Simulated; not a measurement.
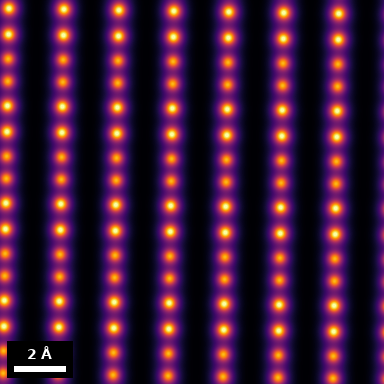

Projected-potential map of a crystal. Computed as the sum of neutral-atom potentials (tabulated electron scattering factors, B = 0.5 Å²) projected along the beam and smoothed by 0.25 Å; brighter is more positive.

Give the net of the columns and its spacings.

Answer. The pattern repeats on a rectangular net of 2.1 × 3.8 Å.

What is the plane group of the image?

Answer. p2mm: mirror lines in two perpendicular directions, with twofold points where they cross.

How many columns does the smallest repeating cell hold, and how many levels of brightness?

Answer. 4 columns in the primitive cell of 8.1 Å², with 2 levels of brightness (about 100, 80 % of the brightest, counted from the darkest point).

The crystal is Mo2N (I4_1/amd, No. 141) seen along [101]. Atomic positions: the end point of a relaxation (final pressure about -5.2 GPa) with DFT, PAW plane waves, pbe.

Timing: the run behind this (6 atoms in its input) took 46 s on 2 threads (processor not recorded). Launch command: `dft run input.yaml --threads 2 --pin off --max-ram 3584MiB --backend cpu --events-out ev --progress --plain --runs-dir out`. The program was a development build.
